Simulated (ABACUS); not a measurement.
**GaN: band-structure run (part 2 of 2)**

GaN (P6₃mc, 4 atoms in the cell); Kohn-Sham DFT of a periodic cell, PBEsol, PseudoDojo NC SR 0.4.1 PBE standard, no spin polarisation (ABACUS 3.10.1); cutoff 1142.88 eV, 8×8×4 k-mesh, fermi-dirac of 0.05 eV. The structure derives from an entry of the Crystallography Open Database.

Geometry of the input (Å; fractional positions):
```
3.1800  0.0000  0.0000
-1.5900  2.7540  0.0000
0.0000  0.0000  5.1660
Ga 0.6667  0.3333  0.5000
Ga 0.3333  0.6667  0.0000
N  0.6667  0.3333  0.8750
N  0.3333  0.6667  0.3750
```

Output, continued
```
 Density error is 0.00334148069209
                          Error Threshold = 0.00143113910833
----------------------------------------------------------
     Energy           Rydberg                 eV
----------------------------------------------------------
 E_KohnSham     -346.5281471316      -4714.7573183720
 E_Harris       -346.3696943563      -4712.6014577638
 E_Fermi        0.8522099610         11.5949113624
----------------------------------------------------------

 PW ALGORITHM --------------- ION=   1  ELEC=   4--------------------------------

 Density error is 9.19962292983e-05
                          Error Threshold = 9.28189081135e-06
----------------------------------------------------------
     Energy           Rydberg                 eV
----------------------------------------------------------
 E_KohnSham     -346.5285131603      -4714.7622984475
 E_Harris       -346.5761707833      -4715.4107136738
 E_Fermi        0.8580703037         11.6746454152
----------------------------------------------------------

 PW ALGORITHM --------------- ION=   1  ELEC=   5--------------------------------

 Density error is 9.81765877948e-06
                          Error Threshold = 2.55545081384e-07
----------------------------------------------------------
     Energy           Rydberg                 eV
----------------------------------------------------------
 E_KohnSham     -346.5285209407      -4714.7624043063
 E_Harris       -346.5309654468      -4714.7956635180
 E_Fermi        0.8580380261         11.6742062551
----------------------------------------------------------

 PW ALGORITHM --------------- ION=   1  ELEC=   6--------------------------------

 Density error is 2.75123915647e-06
                          Error Threshold = 2.72712743874e-08
----------------------------------------------------------
     Energy           Rydberg                 eV
----------------------------------------------------------
 E_KohnSham     -346.5285229490      -4714.7624316302
 E_Harris       -346.5201718461      -4714.6488090460
 E_Fermi        0.8581633187         11.6759109490
----------------------------------------------------------

 PW ALGORITHM --------------- ION=   1  ELEC=   7--------------------------------

 Density error is 1.74580863204e-07
                          Error Threshold = 7.64233099019e-09
----------------------------------------------------------
     Energy           Rydberg                 eV
----------------------------------------------------------
 E_KohnSham     -346.5285231150      -4714.7624338892
 E_Harris       -346.5268806269      -4714.7400866918
 E_Fermi        0.8581582240         11.6758416313
----------------------------------------------------------

 PW ALGORITHM --------------- ION=   1  ELEC=   8--------------------------------

 Density error is 1.75396295751e-09
                          Error Threshold = 4.84946842235e-10
----------------------------------------------------------
     Energy           Rydberg                 eV
----------------------------------------------------------
 E_KohnSham     -346.5285231606      -4714.7624345092
 E_KS(sigma->0) -346.5285231606      -4714.7624345091
 E_Harris       -346.5285676749      -4714.7630401568
 E_band         1.8617047190         25.3297921725
 E_one_elec     -104.0500592440      -1415.6736829553
 E_Hartree      86.7097447975        1179.7466013721
 E_xc           -95.1812603435       -1295.0074834929
 E_Ewald        -234.0069483707      -3183.8278694329
 E_entropy(-TS) -0.0000000000        -0.0000000002
 E_descf        0.0000000000         0.0000000000
 E_exx          0.0000000000         0.0000000000
 E_Fermi        0.8581591369         11.6758540522
----------------------------------------------------------

 charge density convergence is achieved
 final etot is -4714.7624345 eV
 EFERMI = 11.675854052 eV

 STATE ENERGY(eV) AND OCCUPATIONS    NSPIN == 1
 1/8 kpoint (Cartesian) = 0.0000 0.0000 0.0000 (3995 pws)
       1       -5.39730     0.00781250
       2       -4.42202     0.00781250
       3       -2.77547     0.00781250
       4       -2.75413     0.00781250
       5       -2.75413     0.00781250
       6       -2.68995     0.00781250
       7       -2.68995     0.00781250
       8       -2.49791     0.00781250
       9       -2.49791     0.00781250
      10       -2.39374     0.00781250
      11       -2.39374     0.00781250
      12       -1.13771     0.00781250
      13        3.47302     0.00781250
      14        9.62450     0.00781250
      15        9.62450     0.00781250
      16        10.6387     0.00781250
      17        10.7015     0.00781250
      18        10.7015     0.00781250
      19        12.5930    8.44439e-11
      20        14.9161    5.60729e-31
      21        19.8604    6.34464e-74
      22        20.5418    7.66129e-80
      23        20.5418    7.66129e-80
      24        21.4677    6.95478e-88
      25        22.4015        0.00000
      26        22.4015        0.00000
      27        25.1377        0.00000
      28        26.2819        0.00000

 2/8 kpoint (Cartesian) = -0.039308 0.022695 0.0000 (3967 pws)
       1       -5.24326      0.0468750
       2       -4.38374      0.0468750
       3       -2.75568      0.0468750
       4       -2.73258      0.0468750
       5       -2.71003      0.0468750
       6       -2.67035      0.0468750
       7       -2.65924      0.0468750
       8       -2.51108      0.0468750
       9       -2.49869      0.0468750
      10       -2.41918      0.0468750
      11       -2.39028      0.0468750
      12       -1.02885      0.0468750
      13        3.69748      0.0468750
      14        8.54921      0.0468750
      15        9.30849      0.0468750
      16        9.52835      0.0468750
      17        10.4761      0.0468750
      18        10.5628      0.0468750
      19        13.6504    3.31399e-19
      20        15.7877    9.02556e-38
      21        19.2711    5.01049e-68
      22        19.7745    2.12265e-72
      23        20.9204    2.36689e-82
      24        21.4252    9.74481e-87
      25        21.9751        0.00000
      26        22.7183        0.00000
      27        23.9693        0.00000
      28        25.6738        0.00000

 3/8 kpoint (Cartesian) = -0.078616 0.045389 0.0000 (3955 pws)
       1       -4.87755      0.0468750
       2       -4.31034      0.0468750
       3       -2.71613      0.0468750
       4       -2.69520      0.0468750
       5       -2.63446      0.0468750
       6       -2.58497      0.0468750
       7       -2.53792      0.0468750
       8       -2.51840      0.0468750
       9       -2.48138      0.0468750
      10       -2.41317      0.0468750
      11       -2.38294      0.0468750
      12      -0.755102      0.0468750
      13        4.29898      0.0468750
      14        6.61264      0.0468750
      15        7.80341      0.0468750
      16        8.65585      0.0468750
      17        9.94054      0.0468750
      18        10.2037      0.0468750
      19        14.9695    1.15549e-30
      20        16.5872    1.02721e-44
      21        18.0107    4.43458e-57
      22        19.1713    3.68042e-67
      23        20.8585    8.15198e-82
      24        21.3552    3.95210e-86
      25        22.0841        0.00000
      26        23.3756        0.00000
      27        23.4654        0.00000
      28        26.2431        0.00000

 4/8 kpoint (Cartesian) = -0.11792 0.068084 0.0000 (3967 pws)
       1       -4.55445      0.0468750
       2       -4.26337      0.0468750
       3       -2.70425      0.0468750
       4       -2.68200      0.0468750
       5       -2.59717      0.0468750
       6       -2.53746      0.0468750
       7       -2.51411      0.0468750
       8       -2.49640      0.0468750
       9       -2.43270      0.0468750
      10       -2.37382      0.0468750
      11       -1.86799      0.0468750
      12      -0.547037      0.0468750
      13        4.52290      0.0468750
      14        5.61120      0.0468750
      15        6.35887      0.0468750
      16        8.09626      0.0468750
      17        9.04476      0.0468750
      18        9.84507      0.0468750
      19        15.6359    1.88008e-36
      20        16.3031    3.01293e-42
      21        17.0503    9.75116e-49
      22        19.1674    3.98413e-67
      23        21.0385    2.22914e-83
      24        21.1586    2.01761e-84
      25        22.5086        0.00000
      26        23.9892        0.00000
      27        24.2805        0.00000
      28        27.0476        0.00000

 5/8 kpoint (Cartesian) = 0.15723 0.27234 0.0000 (3992 pws)
       1       -4.44354      0.0234375
       2       -4.25187      0.0234375
       3       -2.70921      0.0234375
       4       -2.68213      0.0234375
       5       -2.58531      0.0234375
       6       -2.54173      0.0234375
       7       -2.48764      0.0234375
       8       -2.48101      0.0234375
       9       -2.40425      0.0234375
      10       -2.36809      0.0234375
      11       -1.26065      0.0234375
      12      -0.721215      0.0234375
      13        4.14264      0.0234375
      14        5.35196      0.0234375
      15        6.36796      0.0234375
      16        7.88268      0.0234375
      17        8.39262      0.0234375
      18        9.69972      0.0234375
      19        15.6496    7.15391e-37
      20        16.2339    6.01216e-42
      21        16.6768    8.56128e-46
      22        19.3177    9.85884e-69
      23        21.0067    2.10599e-83
      24        21.0579    7.56066e-84
      25        23.0617        0.00000
      26        24.0631        0.00000
      27        24.7003        0.00000
      28        27.4404        0.00000

 6/8 kpoint (Cartesian) = -0.039308 0.068084 0.0000 (3977 pws)
       1       -4.98235      0.0468750
       2       -4.32907      0.0468750
       3       -2.71802      0.0468750
       4       -2.71024      0.0468750
       5       -2.64389      0.0468750
       6       -2.63797      0.0468750
       7       -2.54379      0.0468750
       8       -2.52805      0.0468750
       9       -2.49254      0.0468750
      10       -2.45054      0.0468750
      11       -2.37961      0.0468750
      12      -0.834463      0.0468750
      13        4.11565      0.0468750
      14        7.36659      0.0468750
      15        7.94882      0.0468750
      16        8.93294      0.0468750
      17        10.1267      0.0468750
      18        10.1424      0.0468750
      19        14.7514    9.06498e-29
      20        16.8728    3.39430e-47
      21        18.6309    1.81941e-62
      22        18.6322    1.77323e-62
      23        21.0738    1.09982e-83
      24        21.2189    6.03637e-85
      25        21.6178    2.07249e-88
      26        23.3532        0.00000
      27        24.3231        0.00000
      28        24.4603        0.00000

[... levels at 2 further k points ...]

------------------------------------------------------------------------------------------
 TOTAL-FORCE (eV/Angstrom)
------------------------------------------------------------------------------------------
                       Ga1         0.0000000000         0.0000000000        -0.1337651339
                       Ga2         0.0000000000         0.0000000000        -0.1337651339
                        N1         0.0000000000         0.0000000000         0.1337651339
                        N2         0.0000000000         0.0000000000         0.1337651339
------------------------------------------------------------------------------------------

----------------------------------------------------------------
 TOTAL-STRESS (KBAR)
----------------------------------------------------------------
        10.2446736443        -0.0000000000         0.0000000000
         0.0000000000        10.2446736446         0.0000000000
         0.0000000000         0.0000000000        31.0998930993
----------------------------------------------------------------
 TOTAL-PRESSURE: 17.196413 KBAR

 --------------------------------------------
 !FINAL_ETOT_IS -4714.7624345091535361 eV
 --------------------------------------------
```

Standard output
```
ABACUS v3.10.1

               Atomic-orbital Based Ab-initio Computation at UStc

 dft_functional readin is: pbesol
 dft_functional in pseudopot file is: PBE
 Please make sure this is what you need
 dft_functional readin is: pbesol
 dft_functional in pseudopot file is: PBE
 Please make sure this is what you need

%%%%%%%%%%%%%%%%%%%%%%%%%%%%%%%%%%%%%%%%%%%%%%%%%%%%%%%%%%%%%%%%%%%%%%%%%%%%%%%%%%%%%%%%%%%%%%%%%%%%%%%%%
 Warning: the number of valence electrons in pseudopotential > 3 for Ga: [Ar] 3d10 4s2 4p1
 Pseudopotentials with additional electrons can yield (more) accurate outcomes, but may be less efficient.
 If you're confident that your chosen pseudopotential is appropriate, you can safely ignore this warning.
%%%%%%%%%%%%%%%%%%%%%%%%%%%%%%%%%%%%%%%%%%%%%%%%%%%%%%%%%%%%%%%%%%%%%%%%%%%%%%%%%%%%%%%%%%%%%%%%%%%%%%%%%

 UNIFORM GRID DIM        : 36 * 36 * 60
 UNIFORM GRID DIM(BIG)   : 36 * 36 * 60
 ---------------------------------------------------------
 Self-consistent calculations for electrons
 ---------------------------------------------------------
 SPIN    KPOINTS         PROCESSORS  THREADS
 1       30              4           4
 ---------------------------------------------------------
 Use plane wave basis
 ---------------------------------------------------------
 ELEMENT NATOM       XC
 Ga      2
 N       2
 ---------------------------------------------------------
 Initial plane wave basis and FFT box
 ---------------------------------------------------------
 -------------------------------------------
 SELF-CONSISTENT :
 -------------------------------------------
 START CHARGE      : atomic
 ITER       ETOT/eV          EDIFF/eV         DRHO
 DA1     -4.70967739e+03   0.00000000e+00   9.1915e-01
 DA2     -4.71341511e+03  -3.73772326e+00   5.1521e-01
 DA3     -4.71475732e+03  -1.34220388e+00   3.3415e-03
 DA4     -4.71476230e+03  -4.98007557e-03   9.1996e-05
 DA5     -4.71476240e+03  -1.05858754e-04   9.8177e-06
 DA6     -4.71476243e+03  -2.73238753e-05   2.7512e-06
 DA7     -4.71476243e+03  -2.25901850e-06   1.7458e-07
 DA8     -4.71476243e+03  -6.19981559e-07   1.7540e-09
----------------------------------------------------------------
 TOTAL-STRESS (KBAR)
----------------------------------------------------------------
        10.2446736443        -0.0000000000         0.0000000000
         0.0000000000        10.2446736446         0.0000000000
         0.0000000000         0.0000000000        31.0998930993
----------------------------------------------------------------
 TOTAL-PRESSURE: 17.196413 KBAR
```

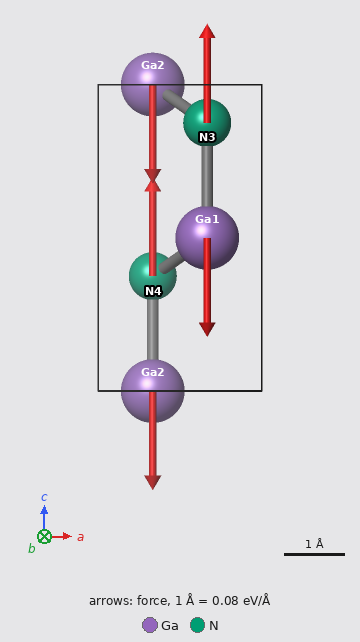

Forces on the atoms as red arrows (ball-and-stick view of the cell of the calculation, along the b axis; atoms are numbered from 1 in the order of the input). The largest act on Ga1, Ga2 (0.13 eV/Å); N3, N4 (0.13 eV/Å). The geometry is not a stationary point of this energy.
